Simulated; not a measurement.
Consider Li5NbO5.

```yaml
crystal:
  lattice:
    - [9.67207, 0.00000, 0.00651]
    - [0.00000, 4.01005, 0.00000]
    - [-1.86495, 0.00000, 5.47846]
  atoms:
    - { symbol: Li, position: [0.21252, 0.50000, 0.34448] }
    - { symbol: Li, position: [0.71252, 0.00000, 0.34448] }
    - { symbol: Li, position: [0.19091, 0.50000, 0.86160] }
    - { symbol: Li, position: [0.69091, 0.00000, 0.86160] }
    - { symbol: Li, position: [0.00000, 0.00000, 0.50000] }
    - { symbol: Li, position: [0.50000, 0.50000, 0.50000] }
    - { symbol: Li, position: [0.30909, 0.00000, 0.13840] }
    - { symbol: Li, position: [0.80909, 0.50000, 0.13840] }
    - { symbol: Li, position: [0.28748, 0.00000, 0.65552] }
    - { symbol: Li, position: [0.78748, 0.50000, 0.65552] }
    - { symbol: Nb, position: [0.00000, 0.00000, 0.00000] }
    - { symbol: Nb, position: [0.50000, 0.50000, 0.00000] }
    - { symbol: O, position: [0.35375, 0.50000, 0.17367] }
    - { symbol: O, position: [0.85375, 0.00000, 0.17367] }
    - { symbol: O, position: [0.34242, 0.50000, 0.68204] }
    - { symbol: O, position: [0.84242, 0.00000, 0.68204] }
    - { symbol: O, position: [0.00000, 0.50000, 0.00000] }
    - { symbol: O, position: [0.50000, 0.00000, 0.00000] }
    - { symbol: O, position: [0.15758, 0.00000, 0.31796] }
    - { symbol: O, position: [0.65758, 0.50000, 0.31796] }
    - { symbol: O, position: [0.14625, 0.00000, 0.82633] }
    - { symbol: O, position: [0.64625, 0.50000, 0.82633] }
```

Space group C2/m; a cell that goes back to a database of computed crystals (as listed there, or changed since), not necessarily the ambient phase; started from the database structure prototype, which need not be the ambient phase; not relaxed (largest force 0.3 eV/Å).

All numbers below come from DFT, HSE06, plane waves, PAW.

Question: What will maps of the valence pseudo-density and electron localisation function show?

Answer: Nb–O (2.01 Å): ρ at the midpoint is about 0.84 e/Å³; the ELF peaks at about 0.80 in the valence shell of O, 0.6 Å from its nucleus, and drops to about 0.20 between the two atoms: no localised pair shows between them.

Question: Does the calculation give a band gap?

Answer: It is gapped, with a Kohn–Sham gap of 4.6 eV at the computed k-points (the band edges may lie off the mesh, which would make the gap smaller).

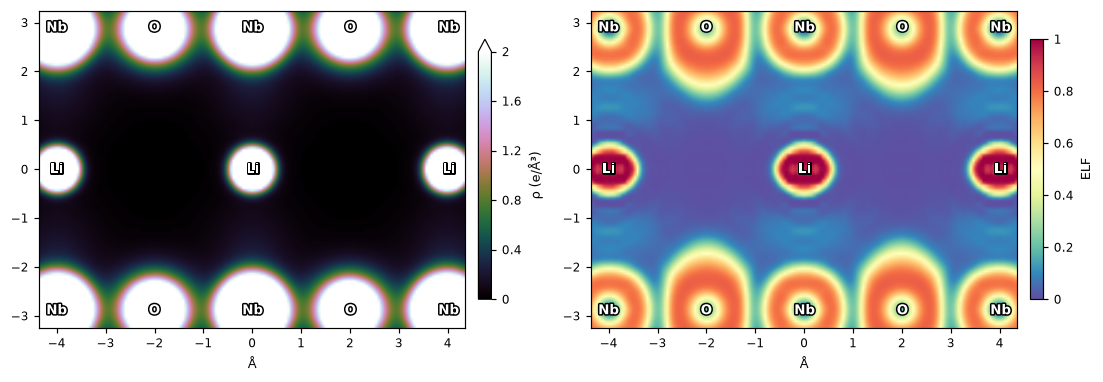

Computed valence pseudo-density and electron localisation function on the (100) plane of the conventional cell, in this order. 

Run time: the HSE06 single point behind this (11 atoms in its input) took 46 s on one NVIDIA H100 GPU, with 2 threads of AMD EPYC 7R13 (Zen 3). The host was shared with other jobs. The program was a development build.
